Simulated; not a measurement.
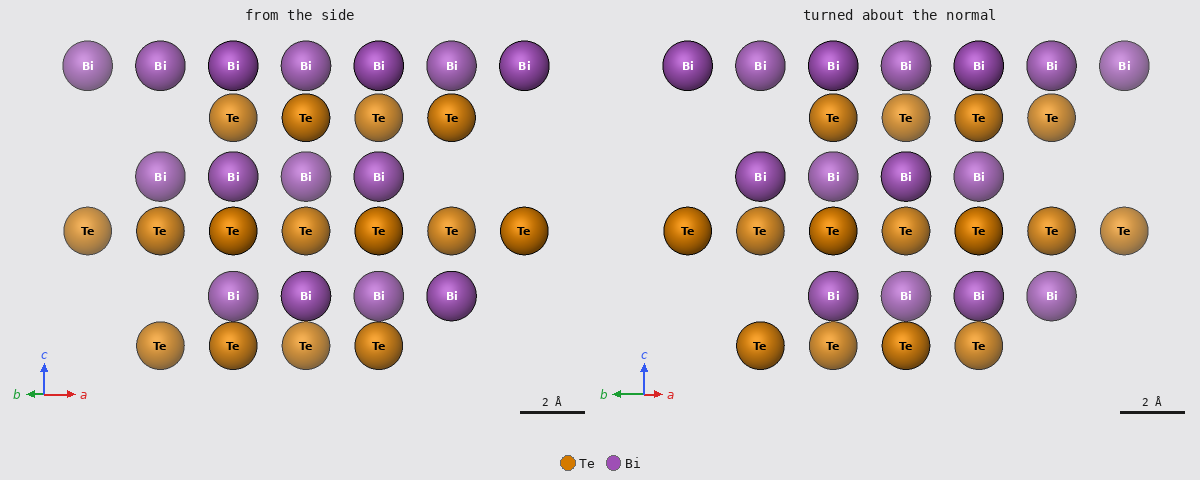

A spheres-only picture of a periodic slab, seen from the side and turned about the normal. The surface normal points up in side views; the vacuum is left out. 2×2 cells are drawn in the plane, with atoms at the edges repeated.

The cell holds 3 Bi, 3 Te. The slab was cut from bulk BiTe (Fm-3m).

What is exposed at the top and at the bottom?

The top face ends in Bi, the bottom face in Te. The faces differ, so the slab can carry a dipole.

Read the thickness off the scale bar.

About 9 Å from the lowest to the highest atom.

What is the order of the atomic planes, starting from the top?

Six planes: Bi / Te / Bi / Te / Bi / Te.

Which (hkl) is this?

(1 1 1).

Method: DFT r2SCAN, scalar-relativistic, plane waves, PAW; a 500 eV plane-wave basis, a 9×9×1 k-point mesh, Gaussian smearing of 0.1 eV, no spin polarisation.

What is the work function on either side?

4.12 eV at the top and 4.45 eV at the bottom.

The model was built from a structure as deposited in the Crystallography Open Database, from which, or from its relaxed cell, a slab was cut. The atoms were relaxed in a fixed cell with the program, DFT r2SCAN, scalar-relativistic, plane waves, PAW.

The r2SCAN relaxation behind this (6 atoms in its input) needed 11 min (wall time) on one thread of Intel Xeon at 2.7 GHz, with a peak memory of 1.7 GiB. The command was `dft run input.yaml --threads 1 --pin off --max-ram 2560MiB --backend cpu --events-out ev --progress --plain --runs-dir out`. The host was shared with other jobs. The program was a development build.
